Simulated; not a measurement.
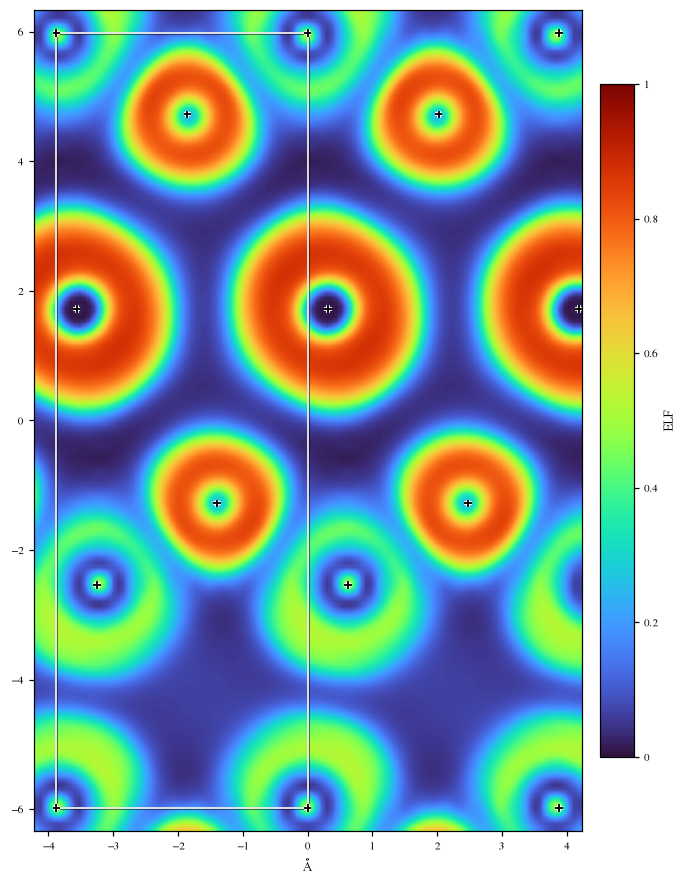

The ELF on a plane through atoms (crosses mark nuclei in the plane).

These are results of DFT PBEsol, scalar-relativistic, plane waves, PAW, not measurements.

Candidates:
A. Bi2SO2, a = 3.88 Å, b = 11.96 Å, c = 3.84 Å, α = 90.00°, β = 90.00°, γ = 90.00°. Space group Pnnm; a cell that goes back to a database of computed crystals (as listed there, or changed since), not necessarily the ambient phase.
B. Sn, a = 3.23 Å, b = 3.23 Å, c = 5.67 Å, α = 90.00°, β = 90.00°, γ = 90.00°. Space group I4/mmm; computed pressure about −4 GPa in this cell.

> Which candidate gave the map?

Candidate A: Bi2SO2 on the (001) plane of the conventional cell, which holds Bi, S and O. Bi–O (2.24 Å): the ELF peaks at about 0.80 in the valence shell of O, 0.6 Å from its nucleus, and drops to about 0.25 between the two atoms; no localised pair shows between them. Bi–O (2.38 Å): the ELF peaks at about 0.85 in the valence shell of O, 0.6 Å from its nucleus, and drops to about 0.20 between the two atoms (no shared electron pair shows on this line).

Of two timed runs behind this (PBEsol single point), the shorter needed 26 s of wall time and the longer 83 s, on 1 to 2 threads of AMD EPYC 7571 or Arm Neoverse V1. The hosts were shared, and the program was a development build.
